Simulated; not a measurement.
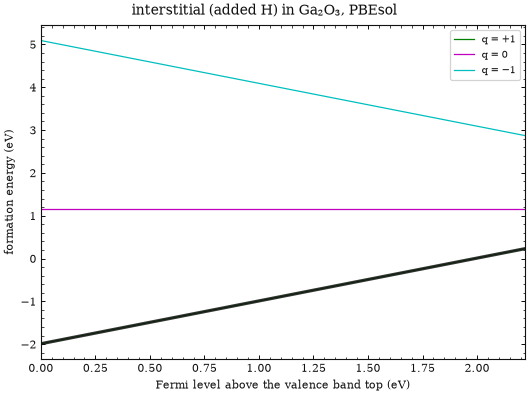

The picture above shows the formation energy of each charge state against the Fermi level for interstitial (added H) in Ga₂O₃. The thick line follows the lowest charge state; the axis spans the host's computed gap.

Starting cell:
```yaml
crystal:
  lattice:
    - [6.13870, -1.52370, 0.00360]
    - [6.13870, 1.52370, 0.00360]
    - [-1.38040, 0.00000, 5.64420]
  atoms:
    - { symbol: Ga, position: [0.34130, 0.34130, 0.68540] }
    - { symbol: Ga, position: [0.65870, 0.65870, 0.31460] }
    - { symbol: Ga, position: [0.90950, 0.90950, 0.20460] }
    - { symbol: Ga, position: [0.09050, 0.09050, 0.79540] }
    - { symbol: O, position: [0.50380, 0.50380, 0.74410] }
    - { symbol: O, position: [0.49620, 0.49620, 0.25590] }
    - { symbol: O, position: [0.82680, 0.82680, 0.43720] }
    - { symbol: O, position: [0.17320, 0.17320, 0.56280] }
    - { symbol: O, position: [0.16530, 0.16530, 0.10960] }
    - { symbol: O, position: [0.83470, 0.83470, 0.89040] }
```

Calculation: charge states of a point defect in a periodic supercell, each relaxed, energies over the elements' standard states with the Fermi level at the host's valence band top, point-charge and potential alignment terms added, no band filling term, levels over that top; plane waves with PAW datasets; energies extrapolated to zero smearing. Level: PBEsol, allowed.

- host atoms in supercell: 40
- wave cutoff: 420 eV
- k mesh: 2×2×2
- occupations: Gaussian
- smearing width: 0.01 eV
- k shift: (0.5, 0.5, 0.5) (mesh steps)
- start displacement: 0.06 Å
- defect kind: interstitial
- removed element: none
- added element: H
- defect place: (0.3214, 0.3214, 0.2083) (fraction of the host cell vector)
- host gap: 2.218 eV
- static dielectric xx yy zz: (11.06, 10.92, 13.6)

Question: Where do the charge transition levels lie?

Answer: Charge +1 is the lowest at every Fermi level in the gap, so no transition level lies inside it.

Question: Which charge is stable in p-type, intrinsic and n-type conditions?

Answer: The lowest state is +1 at the valence band top, +1 at mid-gap and +1 at the conduction band bottom, 2.22 eV higher.

Question: What is the formation energy at mid-gap?

Answer: With the Fermi level at mid-gap the formation energy is −0.9 eV against the elements' standard states.

Limits of the calculation: a crossing between the sampled k points may be missed; bands overlap; charged cell in a neutralising background; coarse k mesh; potential alignment in doubt; random start near the defect, other minima possible; small supercell; starting moments lost.

Wall times: PBEsol single point (40 atoms), 22 s on 4 threads of Intel Xeon at 2.5 GHz (Skylake/Cascade Lake); PBEsol relaxation (3 runs, 41 atoms), 30 s to 4.1 min each on 4 threads of Intel Xeon 6975P-C (Granite Rapids). Launch command: `dft run input.yaml --threads 4 --pin off --max-ram 10240MiB --backend cpu --events-out ev --progress --plain --runs-dir out`. Each time covers all that its run computed. The machines were shared with other jobs. The program was a development build.
